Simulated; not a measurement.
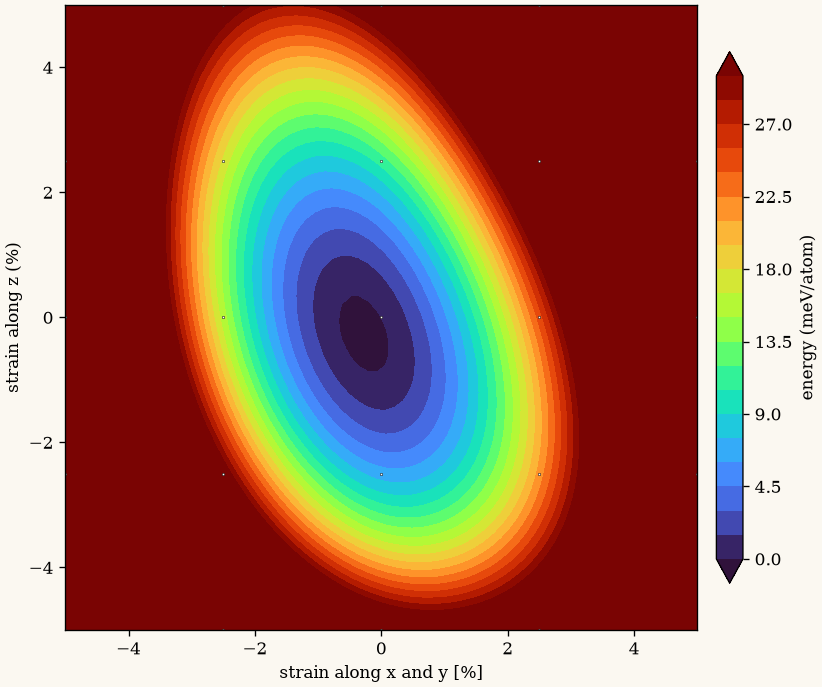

YN (P6_3/mmc, No. 194; 4 atoms in the cell). The cell is strained homogeneously, by one strain along x and y and another along z, with fractional coordinates fixed (x along [1 0 0], z along [0 0 1] of the conventional cell). The first coordinate is: strain along x and y; the second: strain along z. Grid: 5 × 5 points. Energies: meV/atom, counted from the lowest grid point. The reference cell is the one listed in the database, not relaxed at this level. Level of theory: DFT PBE, scalar-relativistic, plane waves, PAW. Settings: cutoff 420 eV, k-mesh 9×9×6 in the order of the run's cell vectors, gaussian smearing 0.05 eV, no spin polarisation.

Drawn: filled contours, dots at the grid points, one colour for all values above the top of the scale. Between grid points the surface is interpolated.

Estimate the clamped-ion elastic constants that this map fixes.

Answer. With the cell volume of 69.7 Å³, the curvatures of the interpolated surface at its minimum give C₁₁ + C₂₂ + 2C₁₂ ≈ 610 GPa, C₃₃ ≈ 270 GPa and C₁₃ + C₂₃ ≈ 142 GPa (clamped ions, Cartesian axes of the cell). A stretch of 1 % along z with free sides (kept equal in x and y) would change the in-plane lengths by about −0.23 %.
